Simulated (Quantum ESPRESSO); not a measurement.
Run report: Cr, relaxation of cell and atoms (part 1 of 2)

Cr (P6₃/mmc, 2 atoms in the cell), computed with Kohn-Sham DFT of a periodic cell, PBEsol with D3, GBRV 1.5 PBEsol, spin-polarised (Quantum ESPRESSO 7.5).

The structure derives from an entry of the Crystallography Open Database.

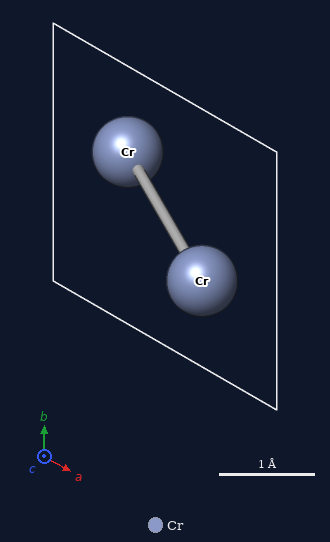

Figure 1. The input geometry (ball-and-stick view of the cell of the calculation, along the c axis). An atom can appear more than once, as a periodic image.

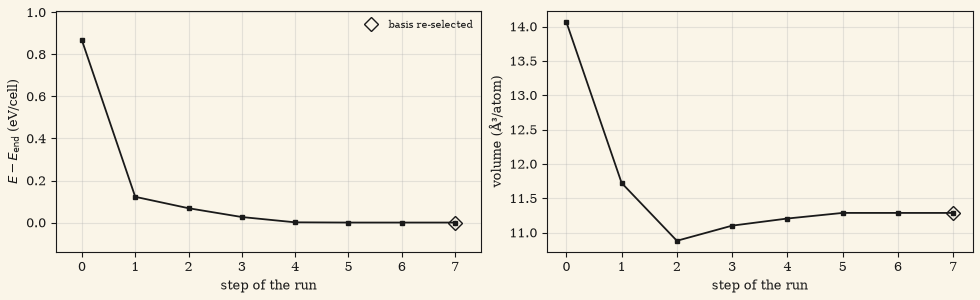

Figure 2. Progress of the relaxation, step by step (steps are counted from 0).

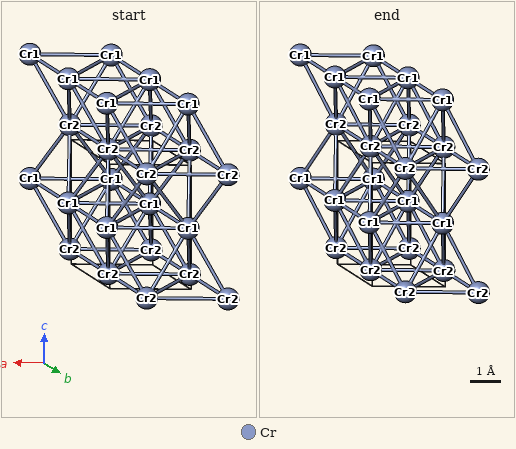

Figure 3. Before (left) and after (right) the relaxation, at one scale (ball-and-stick view of the cell of the calculation, repeated 2 × 3 × 2, seen at an oblique angle). After 6 geometry steps the energy has fallen by 0.867 eV per cell of the calculation. All forces vanish by symmetry, so only the cell relaxes. The atoms keep their places relative to the cell (all moves are under 0.005 Å). The drawn cell changes as follows: a = b 2.714 → 2.439 Å (−10.1 %), c 4.410 → 4.380 Å (−0.7 %); the volume changes by −19.8 %. Distances before and after: Cr1–Cr1 2.714 → 2.439 Å, Cr1–Cr2 2.705 → 2.604 Å. The space group stays P6_3/mmc (No. 194). (Atoms are counted from 1 in the order of the input.)

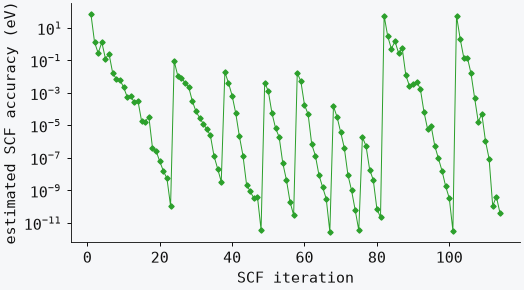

Figure 4. Convergence of the self-consistent field: estimated SCF accuracy against the iteration. The field takes 114 iterations in all.

The input that produced these results follows, with the program's output.

## The input
```
&CONTROL
  calculation = 'vc-relax'
  prefix = 'pwscf'
  outdir = './tmp'
  pseudo_dir = './pseudo'
  tprnfor = .true.
  tstress = .true.
  disk_io = 'low'
  nstep = 40
  forc_conv_thr = 0.0004
  etot_conv_thr = 1d-05
/
&SYSTEM
  ibrav = 0
  nat = 2
  ntyp = 1
  ecutwfc = 45
  ecutrho = 360
  nbnd = 24
  occupations = 'smearing'
  smearing = 'fd'
  degauss = 0.00367493
  nspin = 2
  starting_magnetization(1) = 0.2143
  vdw_corr = 'grimme-d3'
  dftd3_version = 3
/
&ELECTRONS
  conv_thr = 4d-10
  electron_maxstep = 120
  mixing_beta = 0.3
/
&IONS
  ion_dynamics = 'bfgs'
/
&CELL
  cell_dynamics = 'bfgs'
  press = 0
  press_conv_thr = 0.3
/
ATOMIC_SPECIES
Cr    51.9961 cr_pbesol_v1.5.uspp.F.UPF
CELL_PARAMETERS bohr
   5.1287167022    0.0000000000    0.0000000000
  -2.5643583511    4.4415989530    0.0000000000
   0.0000000000    0.0000000000    8.3336922096
ATOMIC_POSITIONS bohr
Cr     2.5643583514    1.4805329842    6.2502691572
Cr    -0.0000000003    2.9610659688    2.0834230524
K_POINTS automatic
11 11 6 0 0 0
```

Launch command:
```bash
OMP_NUM_THREADS=1 mpirun -n 2 pw.x -nk 2 -in pw.in > pw.out
```

## Output
```
This program is part of the open-source Quantum ESPRESSO suite
     for quantum simulation of materials; please cite
         "P. Giannozzi et al., J. Phys.:Condens. Matter 21 395502 (2009);
         "P. Giannozzi et al., J. Phys.:Condens. Matter 29 465901 (2017);
         "P. Giannozzi et al., J. Chem. Phys. 152 154105 (2020);
          URL
     in publications or presentations arising from this work. More details at

     Message from routine setup:
     using ibrav=0 with symmetry is DISCOURAGED, use correct ibrav instead

     K-points division:     npool     =       2
     Subspace diagonalization in iterative solution of the eigenvalue problem:
     a serial algorithm will be used

     G-vector sticks info
     --------------------
     sticks:   dense  smooth     PW     G-vecs:    dense   smooth      PW
     Sum         649     313    109                21891     7691    1389

     Using Slab Decomposition

     bravais-lattice index     =            0
     lattice parameter (alat)  =       5.1287  a.u.
     unit-cell volume          =     189.8390 (a.u.)^3
     number of atoms/cell      =            2
     number of atomic types    =            1
     number of electrons       =        28.00
     number of Kohn-Sham states=           24
     kinetic-energy cutoff     =      45.0000  Ry
     charge density cutoff     =     360.0000  Ry
     scf convergence threshold =      4.0E-10
     mixing beta               =       0.3000
     number of iterations used =            8  plain     mixing
     energy convergence thresh.=      1.0E-05
     force convergence thresh. =      4.0E-04
     press convergence thresh. =      3.0E-01
     Exchange-correlation= SLA  PW   PSX  PSC
                           (   1   4  10   8   0   0   0)
     nstep                     =           40

     celldm(1)=   5.128717  celldm(2)=   0.000000  celldm(3)=   0.000000
     celldm(4)=   0.000000  celldm(5)=   0.000000  celldm(6)=   0.000000

     crystal axes: (cart. coord. in units of alat)
               a(1) = (   1.000000   0.000000   0.000000 )
               a(2) = (  -0.500000   0.866025   0.000000 )
               a(3) = (   0.000000   0.000000   1.624908 )

     reciprocal axes: (cart. coord. in units 2 pi/alat)
               b(1) = (  1.000000  0.577350 -0.000000 )
               b(2) = (  0.000000  1.154701  0.000000 )
               b(3) = (  0.000000 -0.000000  0.615420 )

     PseudoPot. # 1 for Cr read from file:
     cr_pbesol_v1.5.uspp.F.UPF
     Pseudo is Ultrasoft + core correction, Zval = 14.0
     Generated by new atomic code, or converted to UPF format
     Using radial grid of  857 points,  6 beta functions with:
                l(1) =   0
                l(2) =   0
                l(3) =   1
                l(4) =   1
                l(5) =   2
                l(6) =   2
     Q(r) pseudized with  8 coefficients,  rinner =    0.950   0.950   0.950
                                                       0.950   0.950

     atomic species   valence    mass     pseudopotential
     Cr               14.00    51.99610     Cr( 1.00)

     Starting magnetic structure
     atomic species   magnetization
     Cr              0.214

     24 Sym. Ops., with inversion, found (12 have fractional translation)

   Cartesian axes

     site n.     atom                  positions (alat units)
         1        Cr     tau(   1) = (   0.5000000   0.2886751   1.2186809  )
         2        Cr     tau(   2) = (  -0.0000000   0.5773503   0.4062270  )

     --------------------------------------------
     DFT-D3 Dispersion Correction (3-body terms):
     --------------------------------------------
       Reference C6 values for interpolation:

         atom   Coordination number   C6
         Cr         0.000          1381.48
         Cr         1.827           571.38
         Cr        10.619           306.69

       Values used:

         atom   Coordination number  R0_AB[au]  C6      C8
         Cr         9.700            3.252    306.69  28303.74
         Cr         9.700            3.252    306.69  28303.74

         Molecular C6 ( Ry / a.u.^6 ) =      1226.75

     number of k points=    64  Fermi-Dirac smearing, width (Ry)=  0.0037
                       cart. coord. in units 2pi/alat
        k(    1) = (   0.0000000   0.0000000   0.0000000), wk =   0.0013774
        k(    2) = (   0.0000000   0.0000000   0.1025699), wk =   0.0027548
        k(    3) = (   0.0000000   0.0000000   0.2051398), wk =   0.0027548
        k(    4) = (   0.0000000   0.0000000  -0.3077098), wk =   0.0013774
        k(    5) = (   0.0000000   0.1049728   0.0000000), wk =   0.0082645
        k(    6) = (   0.0000000   0.1049728   0.1025699), wk =   0.0165289
        k(    7) = (   0.0000000   0.1049728   0.2051398), wk =   0.0165289
        k(    8) = (   0.0000000   0.1049728  -0.3077098), wk =   0.0082645
        k(    9) = (   0.0000000   0.2099456   0.0000000), wk =   0.0082645
        k(   10) = (   0.0000000   0.2099456   0.1025699), wk =   0.0165289
        k(   11) = (   0.0000000   0.2099456   0.2051398), wk =   0.0165289
        k(   12) = (   0.0000000   0.2099456  -0.3077098), wk =   0.0082645
        k(   13) = (   0.0000000   0.3149183   0.0000000), wk =   0.0082645
        k(   14) = (   0.0000000   0.3149183   0.1025699), wk =   0.0165289
        k(   15) = (   0.0000000   0.3149183   0.2051398), wk =   0.0165289
        k(   16) = (   0.0000000   0.3149183  -0.3077098), wk =   0.0082645
        k(   17) = (   0.0000000   0.4198911   0.0000000), wk =   0.0082645
        k(   18) = (   0.0000000   0.4198911   0.1025699), wk =   0.0165289
        k(   19) = (   0.0000000   0.4198911   0.2051398), wk =   0.0165289
        k(   20) = (   0.0000000   0.4198911  -0.3077098), wk =   0.0082645
        k(   21) = (   0.0000000   0.5248639   0.0000000), wk =   0.0082645
        k(   22) = (   0.0000000   0.5248639   0.1025699), wk =   0.0165289
        k(   23) = (   0.0000000   0.5248639   0.2051398), wk =   0.0165289
        k(   24) = (   0.0000000   0.5248639  -0.3077098), wk =   0.0082645
        k(   25) = (   0.0909091   0.1574592   0.0000000), wk =   0.0082645
        k(   26) = (   0.0909091   0.1574592   0.1025699), wk =   0.0165289
        k(   27) = (   0.0909091   0.1574592   0.2051398), wk =   0.0165289
        k(   28) = (   0.0909091   0.1574592  -0.3077098), wk =   0.0082645
        k(   29) = (   0.0909091   0.2624319   0.0000000), wk =   0.0165289
        k(   30) = (   0.0909091   0.2624319   0.1025699), wk =   0.0330579
        k(   31) = (   0.0909091   0.2624319   0.2051398), wk =   0.0330579
        k(   32) = (   0.0909091   0.2624319  -0.3077098), wk =   0.0165289
        k(   33) = (   0.0909091   0.3674047   0.0000000), wk =   0.0165289
        k(   34) = (   0.0909091   0.3674047   0.1025699), wk =   0.0330579
        k(   35) = (   0.0909091   0.3674047   0.2051398), wk =   0.0330579
        k(   36) = (   0.0909091   0.3674047  -0.3077098), wk =   0.0165289
        k(   37) = (   0.0909091   0.4723775   0.0000000), wk =   0.0165289
        k(   38) = (   0.0909091   0.4723775   0.1025699), wk =   0.0330579
        k(   39) = (   0.0909091   0.4723775   0.2051398), wk =   0.0330579
        k(   40) = (   0.0909091   0.4723775  -0.3077098), wk =   0.0165289
        k(   41) = (   0.0909091   0.5773503   0.0000000), wk =   0.0082645
        k(   42) = (   0.0909091   0.5773503   0.1025699), wk =   0.0165289
        k(   43) = (   0.0909091   0.5773503   0.2051398), wk =   0.0165289
        k(   44) = (   0.0909091   0.5773503  -0.3077098), wk =   0.0082645
        k(   45) = (   0.1818182   0.3149183   0.0000000), wk =   0.0082645
        k(   46) = (   0.1818182   0.3149183   0.1025699), wk =   0.0165289
        k(   47) = (   0.1818182   0.3149183   0.2051398), wk =   0.0165289
        k(   48) = (   0.1818182   0.3149183  -0.3077098), wk =   0.0082645
        k(   49) = (   0.1818182   0.4198911   0.0000000), wk =   0.0165289
        k(   50) = (   0.1818182   0.4198911   0.1025699), wk =   0.0330579
        k(   51) = (   0.1818182   0.4198911   0.2051398), wk =   0.0330579
        k(   52) = (   0.1818182   0.4198911  -0.3077098), wk =   0.0165289
        k(   53) = (   0.1818182   0.5248639   0.0000000), wk =   0.0165289
        k(   54) = (   0.1818182   0.5248639   0.1025699), wk =   0.0330579
        k(   55) = (   0.1818182   0.5248639   0.2051398), wk =   0.0330579
        k(   56) = (   0.1818182   0.5248639  -0.3077098), wk =   0.0165289
        k(   57) = (   0.2727273   0.4723775   0.0000000), wk =   0.0082645
        k(   58) = (   0.2727273   0.4723775   0.1025699), wk =   0.0165289
        k(   59) = (   0.2727273   0.4723775   0.2051398), wk =   0.0165289
        k(   60) = (   0.2727273   0.4723775  -0.3077098), wk =   0.0082645
        k(   61) = (   0.2727273   0.5773503   0.0000000), wk =   0.0082645
        k(   62) = (   0.2727273   0.5773503   0.1025699), wk =   0.0165289
        k(   63) = (   0.2727273   0.5773503   0.2051398), wk =   0.0165289
        k(   64) = (   0.2727273   0.5773503  -0.3077098), wk =   0.0082645

     Dense  grid:    21891 G-vectors     FFT dimensions: (  32,  32,  54)

     Smooth grid:     7691 G-vectors     FFT dimensions: (  24,  24,  36)

     Check: negative core charge=   -0.000012
     Generating pointlists ...
     new r_m :   0.4111 (alat units)  2.1086 (a.u.) for type    1

     Initial potential from superposition of free atoms
```

Time and hardware: the PBEsol+D3 cell relaxation behind this (2 atoms in its input) needed 3.5 min on 2 MPI ranks of Arm Neoverse V2. The host was shared with other jobs.
